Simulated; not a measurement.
A periodic structure is given below.

```yaml
crystal:
  lattice:
    - [3.18778, 0.00000, 0.00000]
    - [-1.59389, 2.76069, 0.00000]
    - [0.00000, 0.00000, 14.87129]
  atoms:
    - { symbol: W, position: [0.33333, 0.66667, 0.25000] }
    - { symbol: W, position: [0.66667, 0.33333, 0.75000] }
    - { symbol: S, position: [0.33333, 0.66667, 0.64435] }
    - { symbol: S, position: [0.66667, 0.33333, 0.14435] }
    - { symbol: S, position: [0.33333, 0.66667, 0.85565] }
    - { symbol: S, position: [0.66667, 0.33333, 0.35565] }
```

### Summarise the structure in words.

The stoichiometry is WS₂. Symmetry: P6_3/mmc (No. 194), primitive hexagonal lattice. The structure type is 2H molybdenite (MoS₂) type. In the cell are 2 W, 4 S, which makes 2 formula units. The polyhedra are WS6 trigonal prisms; they share edges. The neighbours of W are six S in a trigonal prismatic arrangement at 2.42 Å. Each S has three W in a trigonal pyramidal arrangement at 2.42 Å. Some metal-metal contacts may not be counted. The contacts within bonding distance build WS2 layers parallel to (001).

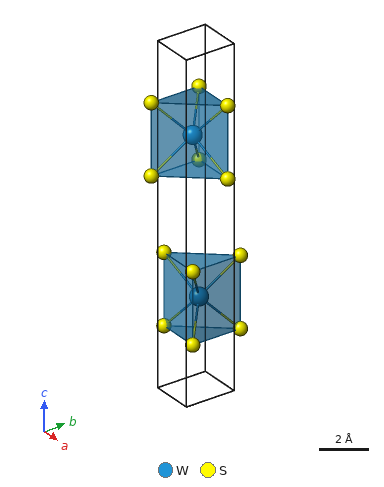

Structure drawing (polyhedral), viewed slightly off an axis. The lines enclose the conventional unit cell; boundary atoms appear with their images. A few atoms beyond the faces are included. Colours: tungsten blue, sulfur yellow.

The initial geometry was a structure listed in the Materials Project. Earlier steps of the study may have refined or changed the cell and positions. It was run through an electronic-structure code as a DFT input.

A run of the calculation behind this (6 atoms in its input) took 6.2 s (wall time) on 4 threads of Arm Neoverse V1, with a peak memory of 0.49 GiB. Command: `dft run input.yaml --threads 4 --pin off --max-ram 6144MiB --backend cpu --events-out ev --progress --plain --runs-dir out`. The host was shared, so the time is rough. The program was a development build.
